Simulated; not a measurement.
```
CELL_PARAMETERS angstrom
3.22389 0.00000 0.00000
-1.61194 2.79197 0.00000
0.00000 0.00000 15.83068
ATOMIC_POSITIONS crystal
Hf 0.00000 0.00000 0.00000
Hf 0.66667 0.33333 0.33333
Hf 0.33333 0.66667 0.66667
Nb 0.33333 0.66667 0.16667
Nb 0.00000 0.00000 0.50000
Nb 0.66667 0.33333 0.83333
C 0.00000 0.00000 0.24841
C 0.66667 0.33333 0.58174
C 0.33333 0.66667 0.91507
C 0.66667 0.33333 0.08493
C 0.33333 0.66667 0.41826
C 0.00000 0.00000 0.75159
```

Space group R-3m; the calculation finds a residual pressure of about −12 GPa at this fixed cell. The cell comes from a database of computed structures, not from a measurement.

Theory: DFT LDA, scalar-relativistic, plane waves, PAW.

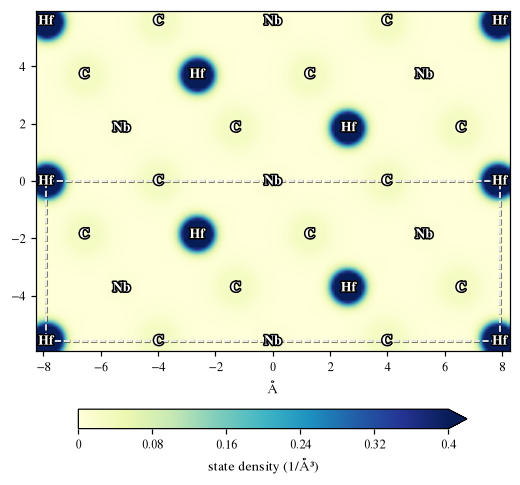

HfNbC2. Density of the Kohn–Sham states from −12.9 to −9.0 eV about the Fermi level (a separate group of bands), scaled to one electron a cell: a map on the (110) plane of the conventional cell.

In a PAW calculation such maps are meaningful between the atoms, not at the nuclei.

> Describe these states.

Projected on a minimal set of atomic orbitals (Löwdin), they are Hf 4f (80 %) and C 2s (10 %).
- In space (atomic cells sized by Bader volumes) the density divides as Hf about 80 %, C about 20 % and Nb little.
- The group holds 18 electrons when full, in the cell of the calculation (4 atoms).
- Little of the density lies between the atoms' surroundings.

The run took 9.1 s on 1 thread of Intel(R) Xeon(R) Platinum 8488C (Sapphire Rapids) (shared host), peak memory 0.55 GiB.
